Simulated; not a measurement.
CoPtO$_{2}$

```cif
data_structure
_symmetry_space_group_name_H-M 'P 1'
_symmetry_Int_Tables_number 1
_cell_length_a 2.8548
_cell_length_b 2.8548
_cell_length_c 17.8833
_cell_angle_alpha 90.000
_cell_angle_beta 90.000
_cell_angle_gamma 120.000
_cell_volume 126.22
loop_
_atom_site_label
_atom_site_type_symbol
_atom_site_fract_x
_atom_site_fract_y
_atom_site_fract_z
_atom_site_occupancy
Co1 Co 0.33333 0.66667 0.16667 1
Co2 Co 0.00000 0.00000 0.50000 1
Co3 Co 0.66667 0.33333 0.83333 1
Pt1 Pt 0.00000 0.00000 0.00000 1
Pt2 Pt 0.66667 0.33333 0.33333 1
Pt3 Pt 0.33333 0.66667 0.66667 1
O1 O 0.66667 0.33333 0.22099 1
O2 O 0.33333 0.66667 0.55432 1
O3 O 0.00000 0.00000 0.88765 1
O4 O 0.00000 0.00000 0.11235 1
O5 O 0.66667 0.33333 0.44568 1
O6 O 0.33333 0.66667 0.77901 1
```

Space group R-3m; a cell that goes back to a database of computed crystals (as listed there, or changed since), not necessarily the ambient phase; computed without spin polarisation.

Method: DFT PBE, scalar-relativistic, plane waves, PAW.

Q: What will maps of the valence pseudo-density and electron localisation function show?

A: Pt–O (2.01 Å): ρ at the midpoint is about 0.85 e/Å³; the ELF peaks at about 0.85 in the valence shell of O, 0.6 Å from its nucleus, and is about 0.20 at the midpoint.

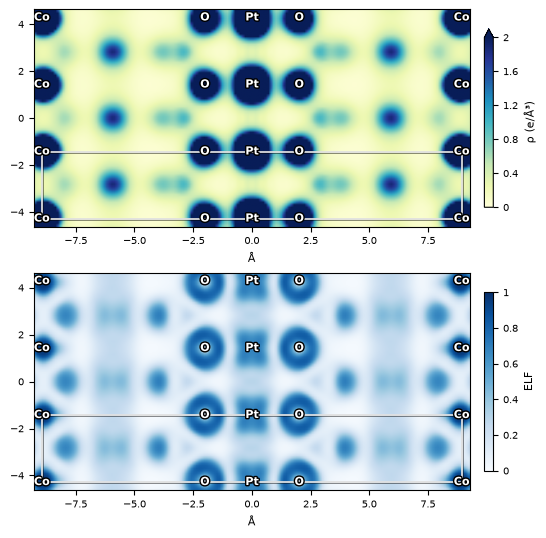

Computed valence pseudo-density and electron localisation function on the (11̄0) plane of the conventional cell, in this order. Atoms just off the plane (Co, 0.8 Å away, Pt, 0.8 Å away and O, 0.8 Å away) can leave unmarked features too.

The density is the valence pseudo-density of a PAW calculation; it isn't the true density close to the nuclei.

A run of the PBE cell relaxation behind this (4 atoms in its input) took 9.9 min on one thread of Arm Neoverse N1, with a peak memory of 0.81 GiB. Command: `dft run input.yaml --threads 1 --pin off --max-ram 2560MiB --backend cpu --events-out ev --progress --plain --runs-dir out`. The host was shared, so the time is rough. The program was a development build.
